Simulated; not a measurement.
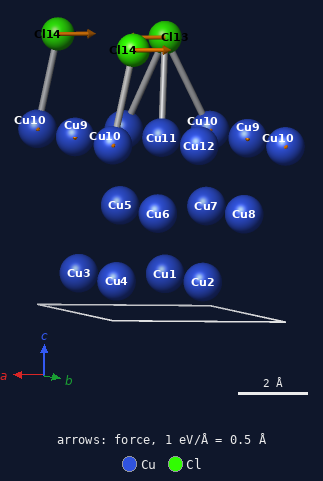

Starting geometry of a slab of composition Cu$_{6}$Cl (cut from the Fm-3m phase) with the computed forces as orange arrows. The picture is a ball-and-stick view of the cell of the calculation, outlined in the plane, without the vacuum, seen from a free direction.

Case: 1 Cl2 a cell, flat, over a hollow Cu-Cu-Cu site. The slab is the (1 1 1) face of Cu with Cl2 on it. 4 atoms are held fixed.

These are results of DFT PBE+D3(BJ), scalar-relativistic, plane waves, PAW, not measurements. Set-up: plane-wave cutoff 420 eV; k-point mesh 4 × 4 × 1; occupations gaussian; smearing width 0.1 eV; no spin polarisation; dipole correction; atoms relaxed in a fixed cell; force threshold 0.04 eV/Å; at most 100 steps.

**What follows when this structure is relaxed?**

It isn't relaxed: the largest force vector, on Cl13, is 2.38 eV/Å. The final displacements follow the starting forces only in part (cosine between the two patterns 0.31). The energy falls by 2.140 eV per cell of the calculation in 18 accepted moves (20 points after the start). The largest force component left free by the constraints goes from 2.3 to 0.0013 eV/Å. 2 steps only repeated the SCF at the same geometry. The forces were under the threshold at step 16 (counted from 0), but the run went on from there. The atom that moves furthest is Cl13 (1.80 Å at 54° to the normal (−c side)). By element the largest moves are Cl 1.80 Å, Cu 0.10 Å. The cell doesn't change. Some distances before and after: Cu9–Cl13 4.024 → 2.267 Å, Cl13–Cl14 1.998 → 2.964 Å, Cu11–Cl13 3.138 → 2.267 Å, Cu10–Cl14 2.842 → 2.190 Å. New near contacts form: Cu9–Cl13 (4.02 → 2.27 Å). Near contacts open: Cl13–Cl14 (2.00 → 2.96 Å). Cost: 18 min on 4 threads of Arm Neoverse N1, on a shared host, peak memory 2 GiB.

Limits of the set-up: the periodic images lie only 5.0 Å apart, so the values are limited by the cell's size.
